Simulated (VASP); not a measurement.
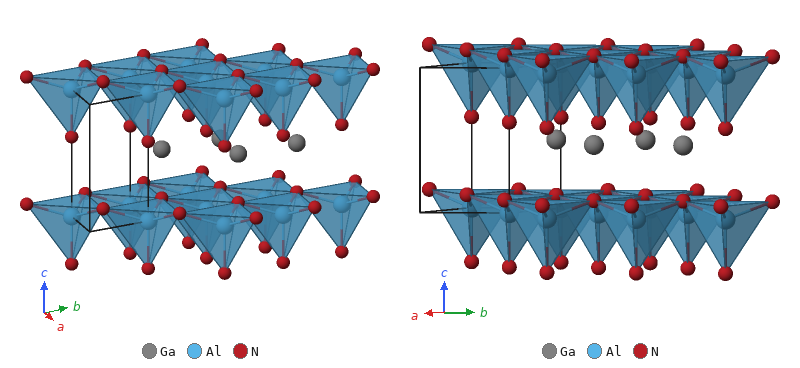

Polyhedra are drawn about Al (bonds: Al–N below 2.1 Å); other atoms are plain spheres. Two views of the same piece.

AlGaN2 (space group P3m1, No. 156): coordinates from a relaxation with VASP Kohn-Sham DFT of a periodic cell, LDA, VASP PAW LDA potentials, recommended in VASP 6.6.1.

> What figure surrounds each Al atom, and what does it share with the other drawn polyhedra?

Al: AlN4 tetrahedron, sharing corners with six neighbours.

> How do these polyhedra hang together as a whole?

They form layers of corner-sharing tetrahedra parallel to (001). Their corner atoms also have Ga as close neighbours (those links are not drawn).

> How far apart are the centres of linked polyhedra?

Centre to centre across a shared corner: 3.12 Å.

Run time: the LDA cell relaxation behind this (4 atoms in its input) took 64 s on 2 MPI ranks of Intel Xeon Platinum 8259CL (Skylake/Cascade Lake). Command: `mpirun -np 2 vasp_std > vasp.out`. The host was shared, so the time is rough.
